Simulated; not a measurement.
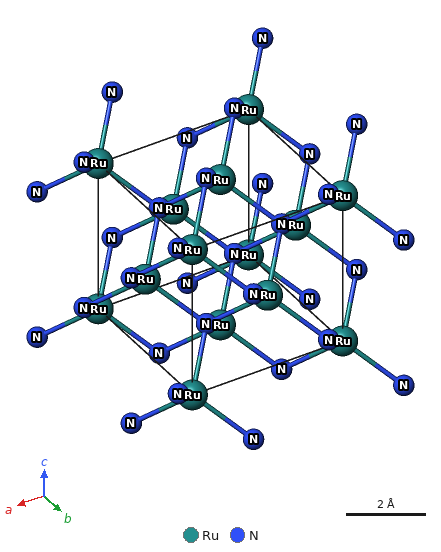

Reference structure: solid RuN (set up in F-43m). Style: ball-and-stick. Shown: the conventional cell (4 times the calculation's cell), from a free direction. Lengths and directions refer to the drawn axes.

The calculation used DFT r2SCAN, scalar-relativistic, plane waves, PAW. (plane-wave cutoff 500 eV; k-point mesh 16 × 16 × 16; occupations gaussian; smearing width 0.1 eV; no spin polarisation)

Now this is done to it. All lengths are scaled by −1.0 % (volume −3.0 %), the atoms keeping their fractional coordinates. No relaxation follows.

Input
```yaml
crystal:
  lattice:
    - [0.0, 2.2398854202, 2.2398854202]
    - [2.2398854202, 0.0, 2.2398854202]
    - [2.2398854202, 2.2398854202, 0.0]
  atoms:
    - { symbol: Ru, position: [0.0, 0.0, 0.0] }
    - { symbol: "N", position: [0.75, 0.75, 0.75] }
basis:
  ecutwfc: 500
kpoints:
  mp_grid: { grid: [16, 16, 16] }
hamiltonian:
  xc: r2scan
scf:
  occupations: { method: gaussian, width: 0.1 }
output:
  forces: true
  stress: true
  eigenvalues: true
```

Run as
```bash
dft run input.yaml --threads 1 --pin off --max-ram 2560MiB --backend cpu --events-out ev --progress --plain --runs-dir out
```

> What does the calculation give for the changed structure?

Near-neighbour distances before and after: N–Ru 1.960 → 1.940 Å. The space group stays F-43m (No. 216). Energy change: +9.7 meV per atom. Pressure: 0.0 GPa before, 9.2 GPa after. All forces vanish by symmetry.

Of two timed runs behind this (r2SCAN single point; inputs of 2 atoms), the shorter took 9.4 s of wall time and the longer 47 s, on one thread of Arm Neoverse V2. The hosts were shared, so the times are rough. The program was a development build.
